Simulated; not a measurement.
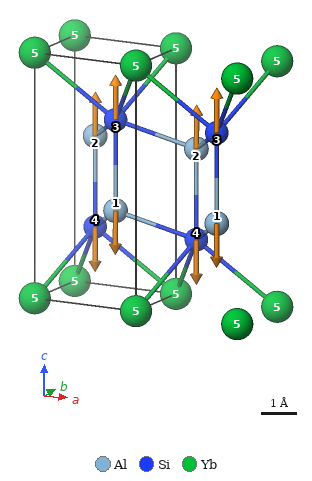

This is a relaxation of a crystal of YbAl₂Si₂ (set up in P-3m1). The starting structure is drawn; orange arrows show the displacements (the part carried along by the change of the cell is left out), 30 times their true length.

Style: ball-and-stick. Shown: the cell of the calculation, repeated 2 × 1 × 1 with one cell outlined, slightly off an axis.

Method: DFT PBE, scalar-relativistic, plane waves, PAW; settings changed.

Input file:
```yaml
crystal:
  lattice:
    - [4.16235662, 0.0, 0.0]
    - [-2.08117831, 3.60470657, 0.0]
    - [0.0, 0.0, 7.0751348]
  atoms:
    - { symbol: Al, position: [0.6666666667, 0.3333333333, 0.36835] }
    - { symbol: Al, position: [0.3333333333, 0.6666666667, 0.63165] }
    - { symbol: Si, position: [0.6666666667, 0.3333333333, 0.73834] }
    - { symbol: Si, position: [0.3333333333, 0.6666666667, 0.26166] }
    - { symbol: Yb, position: [0.0, 0.0, 0.0] }
basis:
  ecutwfc: 420
kpoints:
  mp_grid: { grid: [9, 9, 6], shift: [0.5, 0.5, 0.5] }
hamiltonian:
  xc: pbe
scf:
  occupations: { method: tetrahedron }
output:
  forces: true
  eigenvalues: true
  stress: true
relax:
  adjacent_minimum: "off"
  f_tol: 0.005
  max_steps: 80
  cell: { stress_tol: 0.05 }
```

Run as
```bash
dft run input.yaml --threads 8 --pin off --max-ram 14336MiB --backend cpu --events-out ev --progress --plain --runs-dir out
```

Question: What happened in the run?

Answer: The largest moves relative to the cell, 0.044 Å, are those of Si3 and Si4. Si4 goes along −c. By element the largest moves are Si 0.044 Å, Al 0.043 Å. Yb stays in place. The volume changes by −4.6 %, with a = b 4.162 → 4.164 Å (0.0 %), c 7.075 → 6.751 Å (−4.6 %). Near-neighbour distances that change, for instance: Si3–Yb5 3.034 → 2.957 Å, Al1–Si3 2.618 → 2.585 Å, Al1–Si4 2.519 → 2.509 Å. Among the angles between lasting bonds that change: Si3–Yb5–Si4 93.4° → 90.5°, Si3–Yb5–Si3 86.6° → 89.5°, Si3–Yb5–Si3 86.6° → 89.4°. The space group stays P-3m1 (No. 164). The energy falls by 14.9 meV per atom in 3 accepted moves (4 points after the start). Largest force component: 0.08 eV/Å at the start, 0.0022 eV/Å at the end. Pressure: −2.19 GPa at the start and −0.04 GPa at the end. At 1 point the geometry stayed and the basis and grid were re-selected for the new cell (energy shift of 0.1 meV per atom at most each time). Cost: 11 s on 8 threads of Intel(R) Xeon(R) 6975P-C (Granite Rapids), with other jobs on the host, peak memory 0.74 GiB.

Limits of the set-up: 4f states are treated without a Hubbard U.
